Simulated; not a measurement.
# In$_{19}$P$_{18}$ (cell with a defect): what the fields show

```yaml
crystal:
  lattice:
    - [6.30941, -3.64274, 6.90505]
    - [0.00000, 7.28548, 6.90505]
    - [-6.30941, -3.64274, 6.90505]
  atoms:
    - { symbol: In, position: [0.60631, 0.27804, 0.60647] }
    - { symbol: In, position: [0.27711, 0.60726, 0.60647] }
    - { symbol: In, position: [0.94151, 0.28355, 0.28274] }
    - { symbol: In, position: [0.28257, 0.28355, 0.94167] }
    - { symbol: In, position: [0.60631, 0.60726, 0.27726] }
    - { symbol: In, position: [0.94502, 0.94596, 0.61819] }
    - { symbol: In, position: [0.28258, 0.94246, 0.28275] }
    - { symbol: In, position: [0.94500, 0.61902, 0.94516] }
    - { symbol: In, position: [0.61801, 0.94597, 0.94519] }
    - { symbol: In, position: [0.21907, 0.22000, 0.55537] }
    - { symbol: In, position: [0.89152, 0.55814, 0.55736] }
    - { symbol: In, position: [0.55522, 0.22001, 0.21923] }
    - { symbol: In, position: [0.87465, 0.23913, 0.87483] }
    - { symbol: In, position: [0.21907, 0.55613, 0.21923] }
    - { symbol: In, position: [0.55720, 0.89248, 0.55736] }
    - { symbol: In, position: [0.87466, 0.87558, 0.23835] }
    - { symbol: In, position: [0.55721, 0.55814, 0.89170] }
    - { symbol: In, position: [0.23818, 0.87558, 0.87483] }
    - { symbol: P, position: [0.72550, 0.41383, 0.72567] }
    - { symbol: P, position: [0.41291, 0.72645, 0.72567] }
    - { symbol: P, position: [0.06963, 0.40553, 0.40476] }
    - { symbol: P, position: [0.40460, 0.40552, 0.06979] }
    - { symbol: P, position: [0.72550, 0.72645, 0.41306] }
    - { symbol: P, position: [0.06994, 0.07088, 0.74198] }
    - { symbol: P, position: [0.40460, 0.07057, 0.40475] }
    - { symbol: P, position: [0.06993, 0.74275, 0.07012] }
    - { symbol: P, position: [0.74182, 0.07087, 0.07012] }
    - { symbol: P, position: [0.34460, 0.34554, 0.67854] }
    - { symbol: P, position: [0.01521, 0.68265, 0.68186] }
    - { symbol: P, position: [0.67838, 0.34554, 0.34476] }
    - { symbol: P, position: [0.01228, 0.35440, 0.01245] }
    - { symbol: P, position: [0.34460, 0.67931, 0.34476] }
    - { symbol: P, position: [0.68171, 0.01615, 0.68188] }
    - { symbol: P, position: [0.01227, 0.01326, 0.35357] }
    - { symbol: P, position: [0.68170, 0.68265, 0.01538] }
    - { symbol: P, position: [0.35339, 0.01326, 0.01244] }
    - { symbol: In, position: [0.06215, 0.06314, 0.06234] }
```

The program warned that a starting moment wasn't kept; spin-polarised, but the moments vanished.

Method: DFT PBE, scalar-relativistic, plane waves, PAW.

The density is the valence pseudo-density of a PAW calculation; it isn't the true density close to the nuclei.

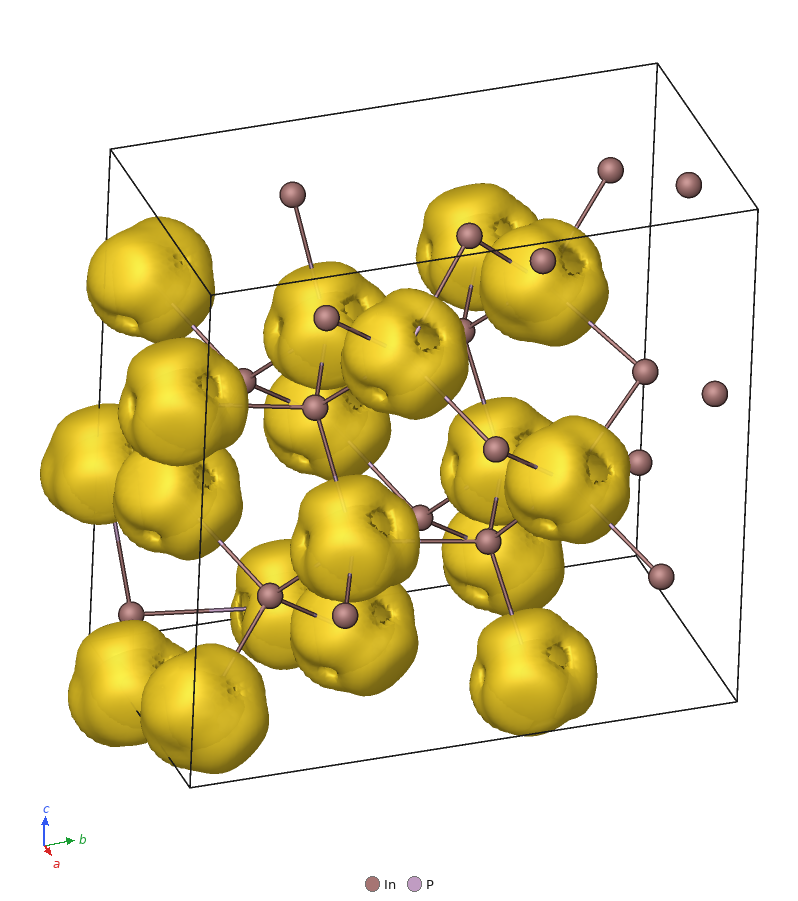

Figure 1. Isosurface of the ELF at 0.75 (yellow), seen slightly off an axis. Core shells and regions of very low density are left out. Sticks mark near contacts.

> What do the ELF domains correspond to?

At this value the surface marks out 18 regions wrapped around P (the valence shell of each), counted in one cell of 37 atoms. Any copies at cell faces, edges or corners count once.


In–P (2.51 Å): the ELF peaks at about 0.90 in the valence shell of P, 0.8 Å from its nucleus, and is about 0.55 at the midpoint. In–In (2.98 Å): the ELF is about 0.20 at the midpoint (no localised pair shows between them).

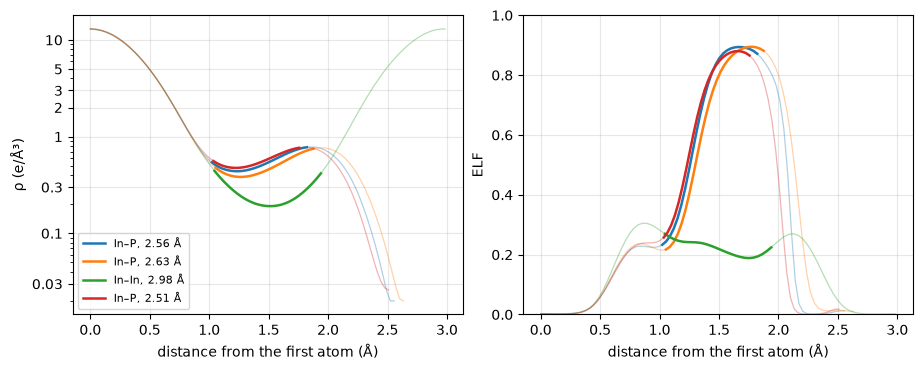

Figure 2. Valence electron density and electron localisation function along straight lines between neighbouring atoms. Thin, pale parts lie inside the atomic spheres.

> What can be read from the curves?

In–P (2.56 Å): ρ at the midpoint is about 0.44 e/Å³; the ELF peaks at about 0.90 in the valence shell of P, 0.9 Å from its nucleus, and is about 0.55 at the midpoint.
In–P (2.63 Å): ρ is about 0.39 e/Å³ halfway; the ELF peaks at about 0.90 in the valence shell of P, 0.9 Å from its nucleus, and is about 0.55 at the midpoint.
In–In (2.98 Å): ρ at the midpoint is about 0.19 e/Å³; the ELF is about 0.20 at the midpoint; no localised pair shows between them.
In–P (2.51 Å): the density is about 0.48 e/Å³ at the midpoint; the ELF peaks at about 0.90 in the valence shell of P, 0.8 Å from its nucleus, and is about 0.55 at the midpoint.

Cost: the PBE relaxation behind this (37 atoms in its input) took 10 min of wall time on 4 threads of Arm Neoverse V1, with a peak memory of 3.9 GiB. Command: `dft run input.yaml --threads 4 --pin off --max-ram 10240MiB --backend cpu --events-out ev --progress --plain --runs-dir out`. The host was shared, so the time is rough. The program was a development build.
